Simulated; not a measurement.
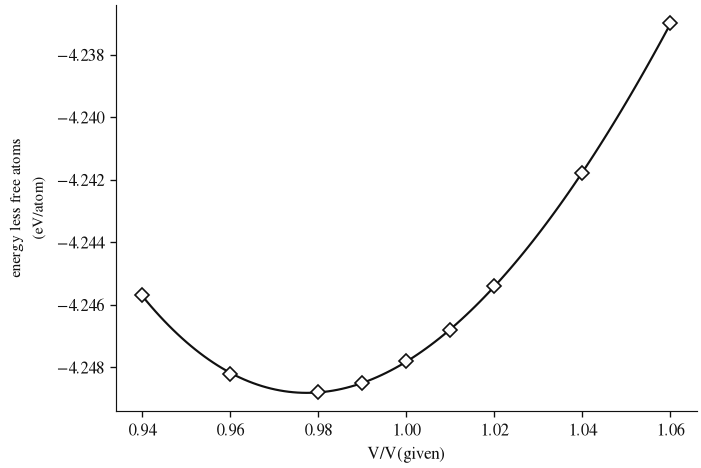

The plot gives the computed energy less free atoms against V/V(given) for KF, space group Fm-3m (No. 225).

Structure:
```
K F
1.0
     0.00000    2.67350    2.67350
     2.67350    0.00000    2.67350
     2.67350    2.67350    0.00000
K F
1 1
Cartesian
  0.0000 0.0000 0.0000
  2.6735 2.6735 2.6735
```

Method: periodic Kohn-Sham DFT of a crystal at fixed atoms, scaled to the stated factor times the given cell; pressure positive in compression, energy less spherical unpolarised free atoms. Level: PBEsol.

- method: all-electron LAPW
- relativity: scalar
- k mesh: 9×9×9
- occupations: Fermi–Dirac
- smearing width: 0.01 eV
- basis error target: 1 (meV/atom)
- nucleus: Gaussian

V(given) is 19.11 Å³/atom.

From this curve and the settings, what does the calculation give for the pressure at the same points?

The pressure falls from 1.426 GPa at V/V(given) 0.94 to −2.199 GPa at 1.06, and changes sign near 0.98.

```
V/V(given)  pressure (GPa)
      0.94           1.426
      0.96           0.623
      0.98          -0.087
      0.99          -0.411
      1.00          -0.715
      1.01          -1.002
      1.02          -1.272
      1.04          -1.764
      1.06          -2.199
```

Time and hardware: 9 timed runs behind this (inputs of 2 atoms) took 5.1 to 8.9 s of wall time each (median 5.8 s), on one thread of Arm Neoverse V2 or Intel Xeon Platinum 8375C (Ice Lake). Launch command: `dft run input.yaml --threads 1 --pin off --max-ram 3072MiB --backend cpu --events-out ev --progress --plain --runs-dir out`. The hosts were shared, so the times are rough. The program was a development build.
